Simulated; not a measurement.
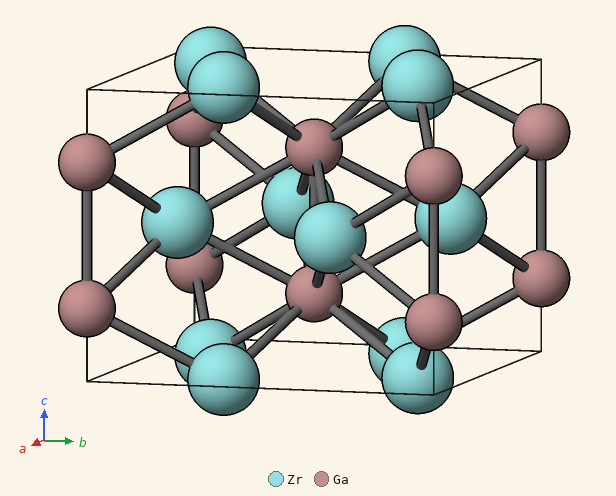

Ball-and-stick representation of a periodic structure, projected slightly off an axis. The conventional unit cell is drawn as a box. Cell: a = 6.72 Å, b = 6.72 Å, c = 5.45 Å, α = 90.00°, β = 90.00°, γ = 90.00°.

The model was built from a structure as deposited in the Crystallography Open Database. Earlier steps of the study may have refined or changed the cell and positions. The program was used for an electronic-structure calculation on it.

> Characterise what is shown.

The structure is one of Zr2Ga. It belongs to space group I4/mcm (No. 140) and has a body-centred tetragonal lattice. Counting shared atoms by their share gives 8 Zr, 4 Ga, or 12 atoms. Coordination numbers (contacts within bonding distance): Zr 5 and Ga 10. Some metal-metal contacts may not be counted.

Computational set-up: DFT PBE, scalar-relativistic, plane waves, PAW, a 420 eV plane-wave basis, k-points about 0.19 Å⁻¹ apart, Gaussian smearing of 0.1 eV, no spin polarisation.

> Metal or not?

No gap: in this calculation bands cross the Fermi level.

> Give the Bader charge of each element.

Zr +0.68 e; Ga -1.36 e.

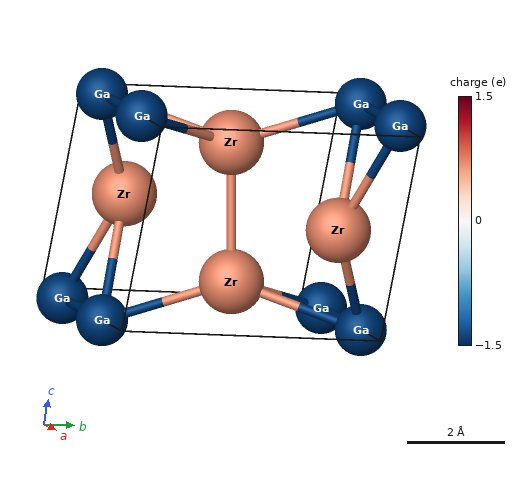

The atoms coloured by those charges. The run's cell of 6 atoms is drawn in a reduced setting, so axes and origin can differ from the first picture.

> Is this an equilibrium geometry for the method given?

Yes. All forces vanish to within 0.01 eV/Å. The pressure is 0.0 GPa, close to zero.

Time and hardware: a run of the PBE single point behind this (6 atoms in its input) took 92 s of wall time on one thread of Intel Xeon Platinum 8488C (Sapphire Rapids). Launch command: `dft run input.yaml --threads 1 --pin off --max-ram 2560MiB --backend cpu --events-out ev --progress --plain --runs-dir out`. The host was shared, so the time is rough. The program was a development build.
